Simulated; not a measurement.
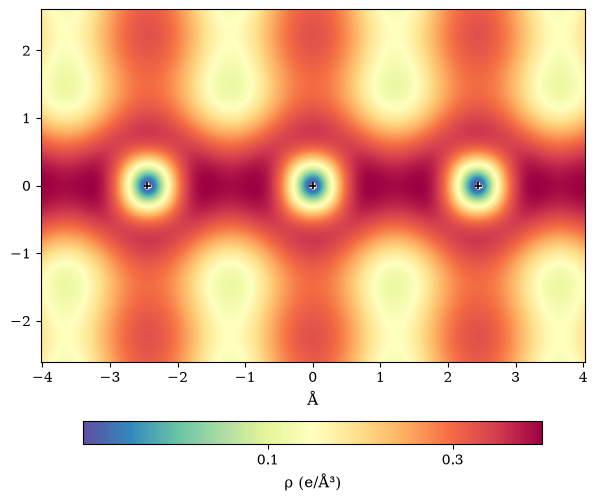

The valence pseudo-density on a plane through atoms (crosses mark nuclei in the plane).

These are results of Kohn-Sham DFT of a periodic cell, r2SCAN, built-in PAW, not measurements.

Candidates:
A. MgI$_{2}$, a = 4.14 Å, b = 4.14 Å, c = 6.88 Å, α = 90.00°, β = 90.00°, γ = 120.00°. Space group P-3m1.
B. Si, a = 2.60 Å, b = 2.60 Å, c = 2.45 Å, α = 90.00°, β = 90.00°, γ = 120.00°. Space group P6/mmm; a cell that goes back to a database of computed crystals (as listed there, or changed since), not necessarily the ambient phase; computed pressure about 5 GPa in this cell.

Which candidate gave the map?

Candidate B: Si on the (110) plane of the conventional cell, which holds Si. Si–Si (2.45 Å): ρ is about 0.49 e/Å³ halfway.

Cost: of two timed runs behind this (r2SCAN single point), the shorter needed 7.9 s of wall time and the longer 30 s, on 2 threads of Intel Xeon at 2.5 GHz (Skylake/Cascade Lake). The hosts were shared with other jobs. The program was a development build.
